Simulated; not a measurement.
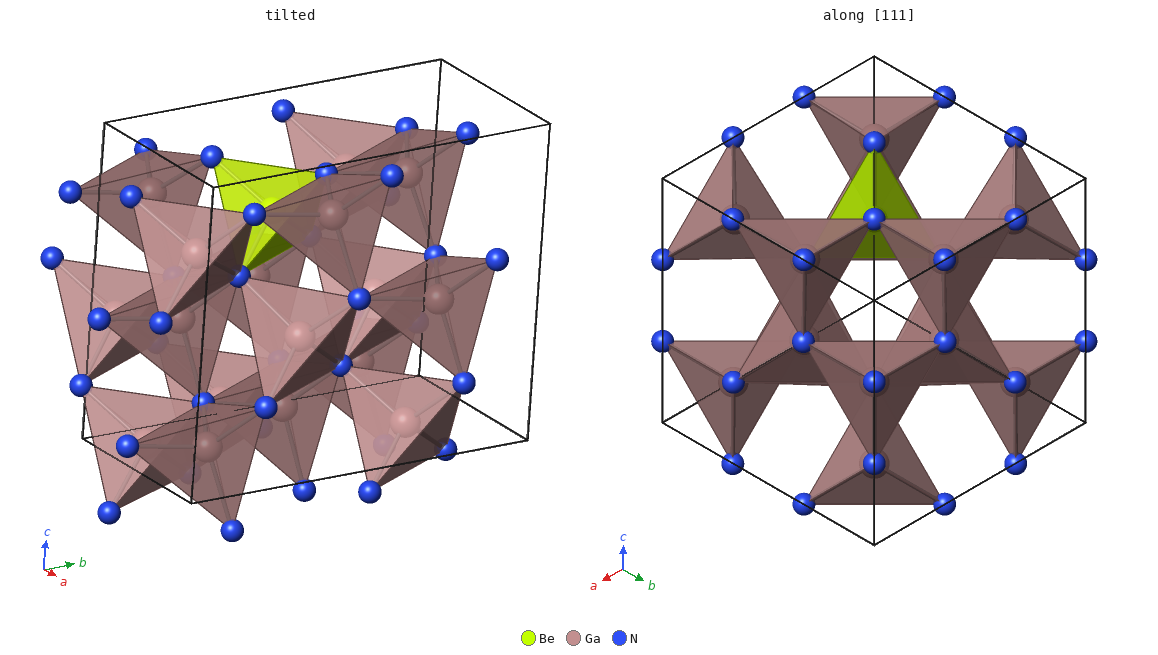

Crystal structure, polyhedral style, seen slightly off an axis and along [111]. The wireframe shows the simulation cell. Some neighbours outside the box are added. Cell: a = 7.653 Å, b = 7.653 Å, c = 7.653 Å, α = 78.22°, β = 78.22°, γ = 78.22°.

Chemical formula BeGa₁₇N₁₈. The symmetry is that of R3m (No. 160), on a rhombohedral (trigonal R) lattice. With Z = 1, the cell contains 1 Be, 17 Ga, 18 N. The polyhedra are BeN4 tetrahedra and GaN4 tetrahedra; they share corners. Each Be atom has four N in a tetrahedral arrangement at about 1.8 Å around it. The neighbours of Ga are four N in a tetrahedral arrangement at about 2.0 Å. The coordination, counted out to bonding distance, is N 4. The bonds build a three-dimensional framework.

The model was built from a structure listed in the Materials Project, repeated into a supercell with a point defect put in. The atoms were relaxed in a fixed cell with the program, DFT PBE, scalar-relativistic, plane waves, PAW.

Cost: the PBE relaxation behind this (36 atoms in its input) needed 47 s of wall time on 8 threads of Arm Neoverse V1, with a peak memory of 1.9 GiB. The host was shared with other jobs. The program was a development build.
